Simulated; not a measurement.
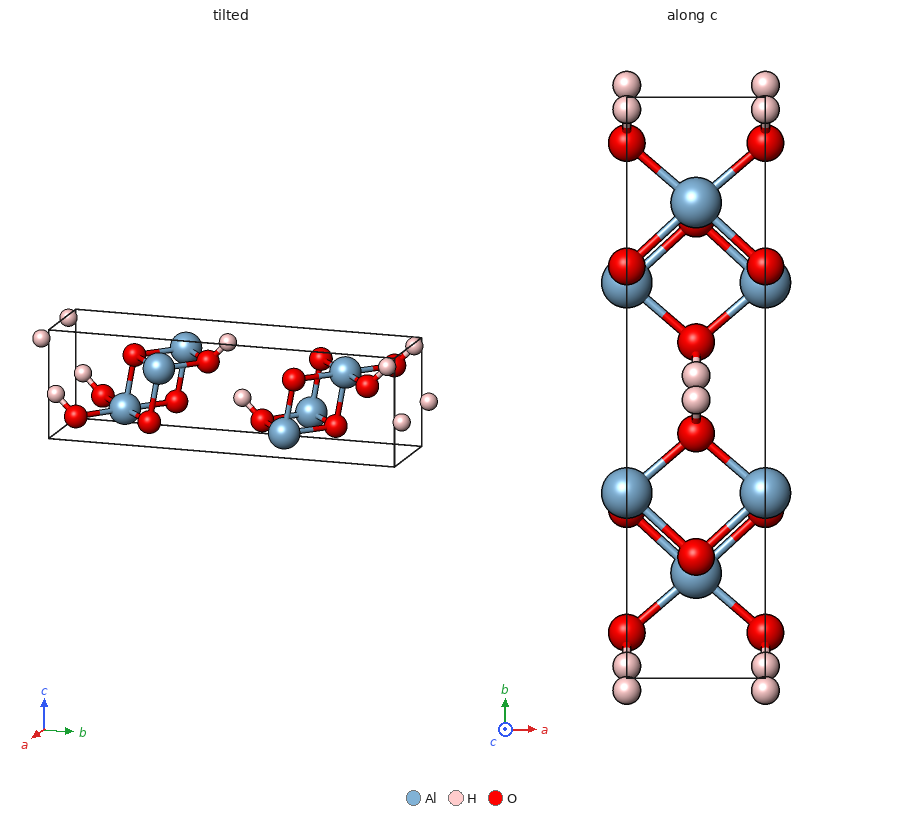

The figure gives a ball-and-stick picture of the atoms, viewed slightly off an axis and along the c axis. One conventional unit cell is outlined, and atoms on its boundary appear in each equivalent place.

AlHO$_{2}$, space group Cmc2_1 (No. 36), a = 2.860 Å, b = 11.984 Å, c = 3.696 Å, α = 90.00°, β = 90.00°, γ = 90.00°. Provenance: a structure as deposited in the Crystallography Open Database. Earlier steps of the study may have refined or changed the cell and positions. A calculation with the program used it as input.

This one geometry was computed with an electronic-structure code (DFT, plane waves, PAW) at six levels of theory: r2SCAN0, r2SCAN, dielectric-dependent PBE0 (fraction 1/eps_inf of PBE), PBE0, PBE and HSE06.

Which level gives the highest pressure at this volume, and what does that say about its equilibrium volume?

Highest: PBE (7.3 GPa), which points to the largest equilibrium volume. Lowest, with the smallest volume: r2SCAN0 (-3.3 GPa). Levels within 0.5 GPa of each other can't be told apart.

How does the band gap change with the level of theory?

PBE: a gap of 5.56 eV, indirect, though the smallest direct gap is only 5 meV larger; r2SCAN: a gap of 6.24 eV, indirect, though the smallest direct gap is only 5 meV larger; HSE06: a gap of 7.34 eV, indirect, though the smallest direct gap is only 5 meV larger; PBE0: a gap of 8.09 eV, indirect, though the smallest direct gap is only 5 meV larger; r2SCAN0: a gap of 8.51 eV, indirect, though the smallest direct gap is only 5 meV larger; dielectric-dependent PBE0 (fraction 1/eps_inf of PBE): a gap of 9.11 eV, indirect, though the smallest direct gap is only 5 meV larger.

Collect the results in a table.

| level | cutoff (eV) | k-mesh of the run's cell | gap (eV) | pressure (GPa) |
| --- | --- | --- | --- | --- |
| r2SCAN0 | 500 | 6×6×4 | 8.51 | -3.3 |
| r2SCAN | 500 | 10×10×8 | 6.24 | 1.0 |
| dielectric-dependent PBE0 (fraction 1/eps_inf of PBE) | 420 | 6×6×4 | 9.11 | -2.2 |
| PBE0 | 420 | 6×6×4 | 8.09 | 0.4 |
| PBE | 420 | 10×10×8 | 5.56 | 7.3 |
| HSE06 | 420 | 6×6×4 | 7.34 | 0.4 |

Gaps are taken on the k-mesh, the band path or extra points of each run.

Time and hardware: 6 timed runs behind this (inputs of 8 atoms) took 11 s to 2 min of wall time each (median 84 s), on 4 threads of Arm Neoverse V1. Of these: PBE band structure, 11 s; r2SCAN single point, 16 s; HSE06 single point, 82 s; PBE0 single point, 87 s; r2SCAN0 single point, 2 min. Launch command: `dft run input.yaml --threads 4 --pin off --max-ram 7372MiB --backend cpu --events-out ev --progress --plain --runs-dir out`. The times give a sense of scale, and aren't a controlled comparison. The hosts were shared with other jobs. The program was a development build.
